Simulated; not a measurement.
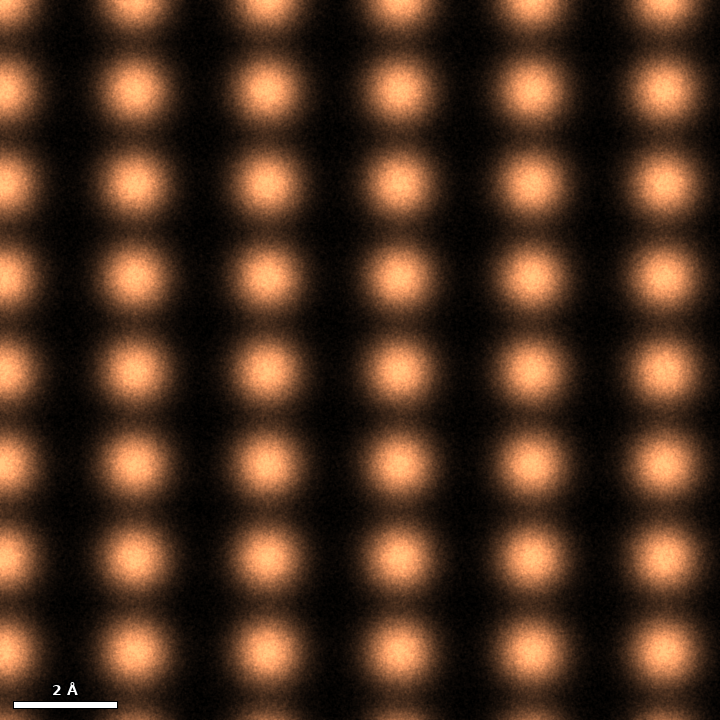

An image along [110] of one of the structures below (computed or model cells, partly hypothetical, each in its standard cell). Simulation: incoherent imaging, intensity Z^1.7 per atom, probe width 1.00 Å, thin sample. The probe carries 15 % of its weight in a tail 2.5 times as wide. Shot noise was added.

A. Ir
Space group Pm-3m (No. 221). a = 2.573 Å, b = 2.573 Å, c = 2.573 Å, α = 90.00°, β = 90.00°, γ = 90.00°
```json
{"atom": "Ir", "site": "1a", "symmetry": "m-3m", "x": "0.0000", "y": "0.0000", "z": "0.0000"}
```

B. Co
Space group Pm-3n (No. 223). a = 4.498 Å, b = 4.498 Å, c = 4.498 Å, α = 90.00°, β = 90.00°, γ = 90.00°
```json
{"atom": "Co", "site": "2a", "symmetry": "m-3.", "x": "0.0000", "y": "0.0000", "z": "0.0000"}
{"atom": "Co", "site": "6c", "symmetry": "-4m.2", "x": "0.2500", "y": "0.0000", "z": "0.5000"}
```

C. Al
Space group Pm-3n (No. 223). a = 5.246 Å, b = 5.246 Å, c = 5.246 Å, α = 90.00°, β = 90.00°, γ = 90.00°
| atom | site | symmetry | x | y | z |
| --- | --- | --- | --- | --- | --- |
| Al | 2a | m-3. | 0.0000 | 0.0000 | 0.0000 |
| Al | 6c | -4m.2 | 0.2500 | 0.0000 | 0.5000 |

D. Ir
Space group Fm-3m (No. 225). a = 3.812 Å, b = 3.812 Å, c = 3.812 Å, α = 90.00°, β = 90.00°, γ = 90.00°
| atom | site | symmetry | x | y | z |
| --- | --- | --- | --- | --- | --- |
| Ir | 4a | m-3m | 0.0000 | 0.0000 | 0.0000 |

Which of them gives this image?

A, Ir. Along [110] the projected cells are A 1.82 × 2.57 Å, 90°; B 2.25 × 3.18 Å, 90°; C 2.62 × 3.71 Å, 90°; D 2.33 × 2.33 Å, 109°. The image repeats as A does.

Structure A: the end point of a relaxation with DFT, PBE, plane waves (420 eV) with PAW, scalar-relativistic; the starting structure was generated, so it need not be a known form of this composition.

Timing: 4 timed runs behind this took 2.6 to 29 s of wall time each, on 1 to 4 threads of Arm Neoverse N1 or Arm Neoverse V2 (where recorded). For example: PBE relaxation, 14 s on one thread. Launch command of the longest: `dft run input.yaml --threads 4 --pin off --max-ram 8192MiB --backend cpu --events-out ev --progress --plain --runs-dir out`. Some hosts were shared with other jobs. The program was a development build.
